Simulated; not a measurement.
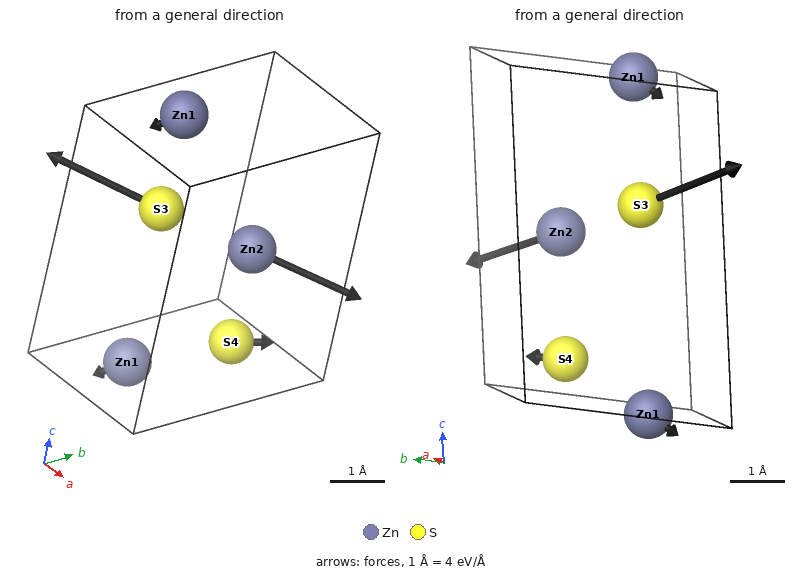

Spheres-only representation of a periodic structure, projected from two general directions. One cell (the run's own, in a reduced setting) is outlined, and atoms on its boundary appear in each equivalent place. The arrows are the computed forces on the atoms.

System: ZnS. Run with an electronic-structure code, DFT PBE, scalar-relativistic, plane waves, PAW and these settings: 420 eV cutoff, k-points about 0.38 Å⁻¹ apart, Gaussian smearing of 0.05 eV, no spin polarisation.

### Would an optimiser stop at this geometry?

No. The atoms still feel forces of up to about 8.1 eV/Å, far above a usual threshold of 0.01 to 0.03 eV/Å.

Source of the structure: a structure as deposited in the Crystallography Open Database. The cell was then strained or its atoms displaced on purpose. The program was used for an electronic-structure calculation on it.

Time and hardware: the PBE single point behind this (4 atoms in its input) took 5.5 s (wall time) on 4 threads of AMD EPYC 7R43 (Zen 3), with a peak memory of 0.44 GiB. The host was shared, and the program was a development build.
